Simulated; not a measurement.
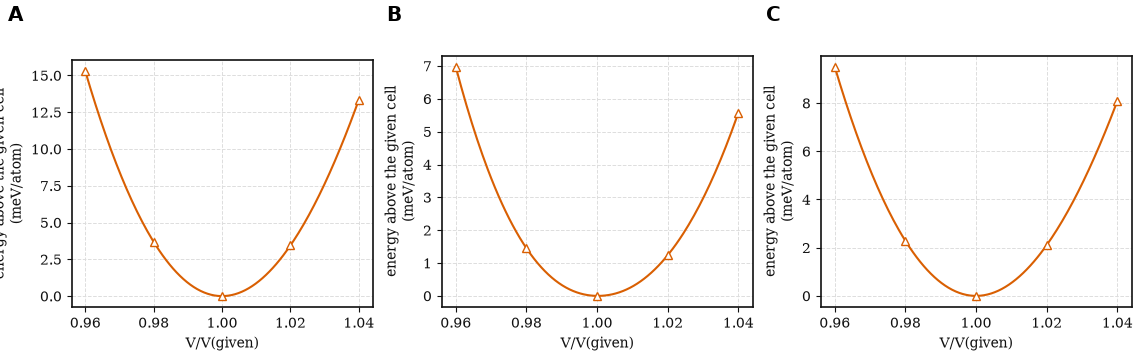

Each panel shows the energy above the given cell against V/V(given) for one of these solids: GeAs, I4mm (No. 107), 20.2 Å³/atom; SnSb, R-3m (No. 166), 28.4 Å³/atom; TcB₂, P6_3/mmc (No. 194), 8.9 Å³/atom.

Method: plane-wave density functional theory, PAW datasets, Gaussian smearing 0.05 eV: equation of state, the given zero-pressure cell scaled in volume with shape and atoms relaxed. Level: r2SCAN with rVV10, no spin polarisation. The state reached is without moments.

Which panel belongs to which solid?

A is TcB₂ (energy above the given cell from 0.00 meV/atom to 15.28 meV/atom); B is GeAs (energy above the given cell from 0.00 meV/atom to 6.97 meV/atom); C is SnSb (energy above the given cell from 0.00 meV/atom to 9.50 meV/atom).

For SnSb, limits of the calculation: no spin-orbit coupling, which matters for these elements.

Run times: 15 of the runs behind this (inputs of 2 to 6 atoms) took 4.2 to 14 s of wall time each (median 11 s), on 4 threads of Arm Neoverse V2. The hosts were shared, and the program was a development build.
